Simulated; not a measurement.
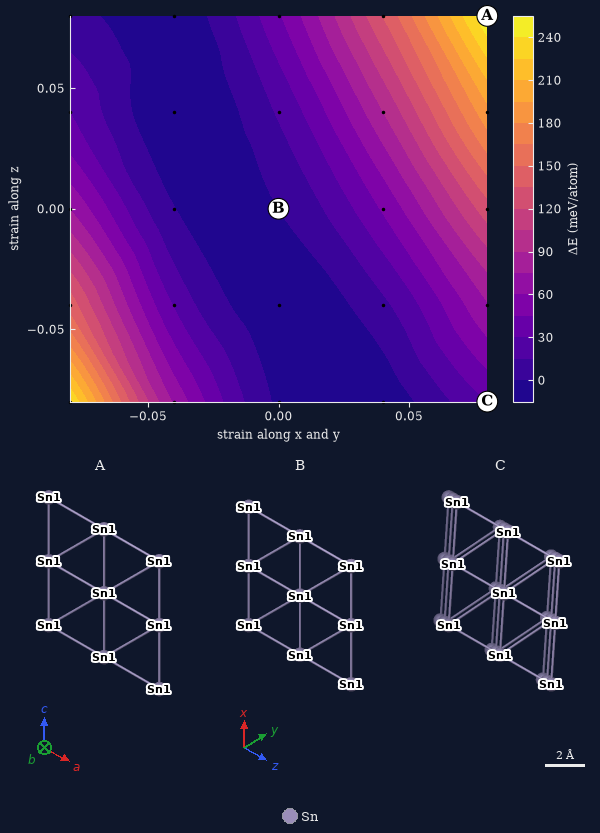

Energy scan for solid Sn (Im-3m), in which the cell is strained equally along x and y and separately along z, with the atoms kept at their fractional coordinates. x, y and z are the Cartesian axes of the input. The map is interpolated between the computed points (dots). The lettered frames are marked on it. A ball-and-stick model of the cell of the calculation, repeated 2 × 2 × 2 with one cell outlined, seen along the b axis.

These are results of DFT PBEsol, scalar-relativistic, plane waves, PAW, not measurements. (plane-wave cutoff 420 eV; k-point mesh 18 × 18 × 18; occupations gaussian; smearing width 0.15 eV; no spin polarisation). Energies (free energies at the smearing named) are counted from the cell as listed in its source, which wasn't relaxed.

### Where is the lowest point of the map, and what else does it tell?

In pairs of (strain along x and y; strain along z): the lowest computed point lies at (−0.040, 0.040) (−11.8 meV/atom), the highest at (0.080, 0.080) (253.5 meV/atom). The valley is tilted: raising the in-plane strain is made harder by raising the strain along z. Over the ranges scanned the energy rises more along the first axis, the in-plane strain. The pressure runs from −8.0 GPa at (0.080, 0.080) to 19.3 GPa at (−0.080, −0.080). The frames lie at A (0.080, 0.080): 253.5 meV/atom, B (0.000, 0.000): 0.0 meV/atom, C (0.080, −0.080): 29.9 meV/atom.

Time and hardware: 24 of the runs behind this (PBEsol single point) took 3.5 to 13 s of wall time each (median 8.2 s), on one thread of Arm Neoverse V1. Launch command: `dft run input.yaml --threads 1 --pin off --max-ram 2560MiB --backend cpu --events-out ev --progress --plain --runs-dir out`. The hosts were shared, and the program was a development build.
